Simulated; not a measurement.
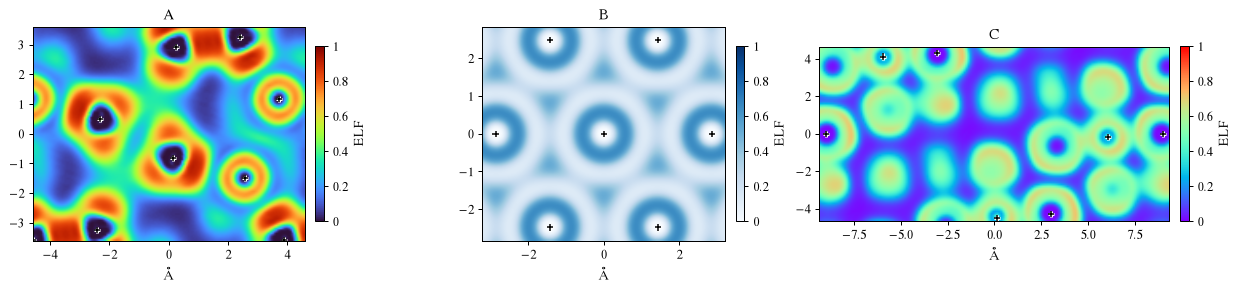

The ELF of 3 systems, each on a plane through atoms (crosses mark nuclei in the plane).

All numbers below come from DFT PBEsol, scalar-relativistic, plane waves, PAW.

System 1: P₂W, the (010) plane of the conventional cell. Space group C2/m.

```
P W
1.0
     8.45645    0.00000    0.00323
     0.00000    3.14720    0.00000
    -3.64011    0.00000    6.50050
P W
8 4
Direct
  0.13856 0.00000 0.02461
  0.63856 0.50000 0.02461
  0.36144 0.50000 0.97539
  0.86144 0.00000 0.97539
  0.10123 0.50000 0.39942
  0.60123 0.00000 0.39942
  0.39877 0.00000 0.60058
  0.89877 0.50000 0.60058
  0.34240 0.50000 0.29381
  0.84240 0.00000 0.29381
  0.15760 0.00000 0.70619
  0.65760 0.50000 0.70619
```

System 2: Te₃As₂, the (111) plane of the conventional cell. Space group C2/m.

```yaml
crystal:
  lattice:
    - [14.14185, 0.00000, -0.12613]
    - [0.00000, 4.02543, 0.00000]
    - [-0.95456, 0.00000, 9.69512]
  atoms:
    - { symbol: Te, position: [0.02938, 0.00000, 0.28551] }
    - { symbol: Te, position: [0.52938, 0.50000, 0.28551] }
    - { symbol: Te, position: [0.47062, 0.50000, 0.71449] }
    - { symbol: Te, position: [0.97062, 0.00000, 0.71449] }
    - { symbol: Te, position: [0.28165, 0.50000, 0.34071] }
    - { symbol: Te, position: [0.78165, 0.00000, 0.34071] }
    - { symbol: Te, position: [0.21835, 0.00000, 0.65929] }
    - { symbol: Te, position: [0.71835, 0.50000, 0.65929] }
    - { symbol: Te, position: [0.37661, 0.00000, 0.03810] }
    - { symbol: Te, position: [0.87661, 0.50000, 0.03810] }
    - { symbol: Te, position: [0.12339, 0.50000, 0.96190] }
    - { symbol: Te, position: [0.62339, 0.00000, 0.96190] }
    - { symbol: As, position: [0.20048, 0.00000, 0.14151] }
    - { symbol: As, position: [0.70048, 0.50000, 0.14151] }
    - { symbol: As, position: [0.29952, 0.50000, 0.85849] }
    - { symbol: As, position: [0.79952, 0.00000, 0.85849] }
    - { symbol: As, position: [0.11544, 0.50000, 0.44782] }
    - { symbol: As, position: [0.61544, 0.00000, 0.44782] }
    - { symbol: As, position: [0.38456, 0.00000, 0.55218] }
    - { symbol: As, position: [0.88456, 0.50000, 0.55218] }
```

System 3: Ti, the (111) plane of the conventional cell. Space group Fm-3m; computed without spin polarisation.

### Which map belongs to which system?

Panel A is system 1, P₂W: the plane holds P and W. P–P (2.19 Å): the ELF peaks at about 0.90 between the atoms. Panel B is system 3, Ti: the plane holds Ti. Ti–Ti (2.87 Å): the ELF is about 0.25 at the midpoint: no localised pair shows between them. Panel C is system 2, Te₃As₂: the plane holds Te and As.

Of two of the runs behind this (PBEsol cell relaxation), the shorter took 25 s of wall time and the longer 5.1 min, on one thread of Arm Neoverse V1 or Intel Xeon at 2.5 GHz (Skylake/Cascade Lake). Launch command: `dft run input.yaml --threads 1 --pin off --max-ram 2560MiB --backend cpu --events-out ev --progress --plain --runs-dir out`. The hosts were shared, so the times are rough. The program was a development build.
